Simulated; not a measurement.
SrAg2

Input

```
crystal:
  lattice:
    - [-2.4085, 3.855, 4.1315]
    - [2.4085, -3.855, 4.1315]
    - [2.4085, 3.855, -4.1315]
  atoms:
    - { symbol: Sr, position: [0.3, 0.05, 0.25] }
    - { symbol: Sr, position: [0.7, 0.95, 0.75] }
    - { symbol: Ag, position: [0.89, 0.34, 0.55] }
    - { symbol: Ag, position: [0.29, 0.34, 0.95] }
    - { symbol: Ag, position: [0.11, 0.66, 0.45] }
    - { symbol: Ag, position: [0.71, 0.66, 0.05] }
basis:
  ecutwfc: 420
kpoints:
  mp_grid: { grid: [10, 10, 10] }
hamiltonian:
  xc: pbe
scf:
  occupations: { method: gaussian, width: 0.1 }
output:
  forces: true
  stress: true
  eigenvalues: true
  write_density: true
  write_potential: true
  elf: true
  volumetric_format: npy
relax:
  adjacent_minimum: "off"
  f_tol: 0.005
  max_steps: 80
  cell: { stress_tol: 0.05 }
```

Launched as:

```sh
dft run input.yaml --threads 1 --pin off --max-ram 2560MiB --backend cpu --events-out ev --progress --plain --runs-dir out
```

Below, planes, directions and counts refer to the conventional cell (a = 4.87 Å, b = 7.77 Å, c = 8.33 Å, α = 90.00°, β = 90.00°, γ = 90.00°).

The fields are those of the relaxed geometry.

Space group Imma.

Method: DFT PBE, scalar-relativistic, plane waves, PAW.

Question: Predict the valence pseudo-density and electron localisation function between the atoms.

Answer: Ag–Ag (2.85 Å): ρ is about 0.24 e/Å³ halfway; the ELF is about 0.20 at the midpoint (no localised pair shows between them).
Ag–Ag (3.06 Å): ρ is about 0.16 e/Å³ halfway; the ELF is about 0.15 at the midpoint: no shared electron pair shows on this line.
Sr–Ag (3.40 Å): ρ is about 0.09 e/Å³ halfway; the ELF is about 0.15 at the midpoint; no localised pair shows between them.
Sr–Ag (3.51 Å): ρ is about 0.08 e/Å³ halfway; the ELF is about 0.15 at the midpoint; no localised pair shows between them.

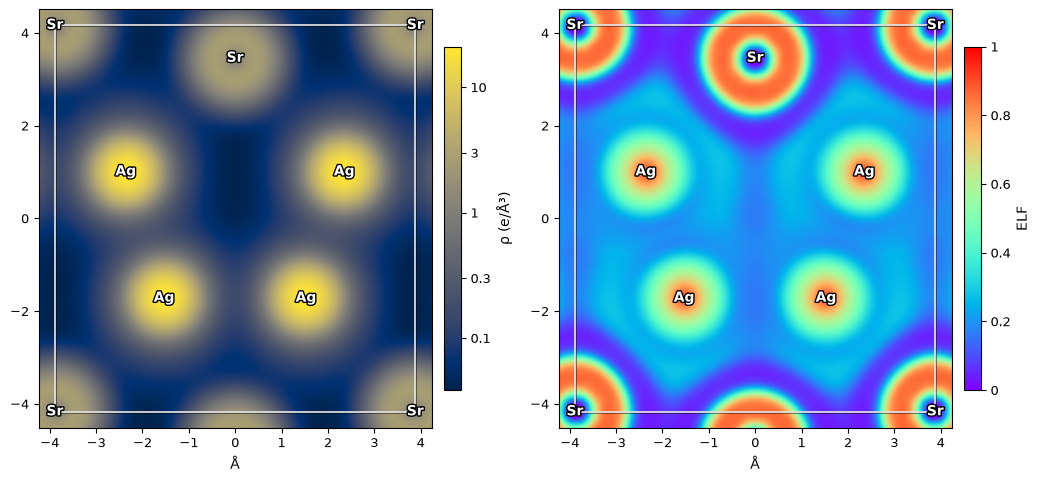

Computed valence pseudo-density and electron localisation function on the (100) plane of the conventional cell, in this order. 

The density is the valence pseudo-density of a PAW calculation; it isn't the true density close to the nuclei.

The PBE cell relaxation behind this (6 atoms in its input) took 8.5 min of wall time on one thread (processor not recorded). The program was a development build.
